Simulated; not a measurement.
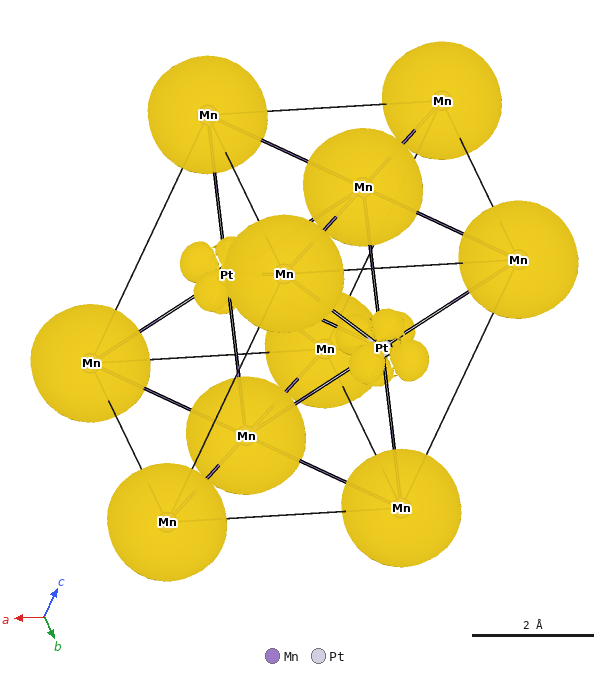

Figure 1: MnPt. Isosurface of the magnetisation density (up minus down) at +0.15 e/Å³ (yellow), seen at an oblique angle. Sticks mark near contacts.

Space group P4/mmm; the SCF solution may not be the lowest one; the program warned that another magnetic order may lie lower; spin-polarised.

These are results of DFT r2SCAN, scalar-relativistic, plane waves, PAW, not measurements.

In a PAW calculation such maps are meaningful between the atoms, not at the nuclei.

```
Mn Pt
1.0
     2.93526    2.93526    0.00000
     2.93526   -2.93526    0.00000
    -2.93526    0.00000   -3.47521
Mn Pt
2 2
Cartesian
  0.0000 0.0000 0.0000
  2.9353 0.0000 0.0000
  1.4676 -1.4676 -1.7376
  1.4676 1.4676 -1.7376
```

### Where is the spin, and how is it ordered?

The spin density sits on Mn: +4.1 μB (×2) in one cell of 4 atoms, with smaller moments on other sites: Pt (up to +0.40 μB): parallel moments (a ferromagnetic arrangement) in this solution. The cell of the calculation (4 atoms) carries 9.1 μB of net spin moment.

Cost: the r2SCAN single point behind this (4 atoms in its input) took 2.1 min (wall time) on 2 threads of Intel Xeon 6975P-C (Granite Rapids), with a peak memory of 2.3 GiB. The host was shared, so the time is rough. The program was a development build.
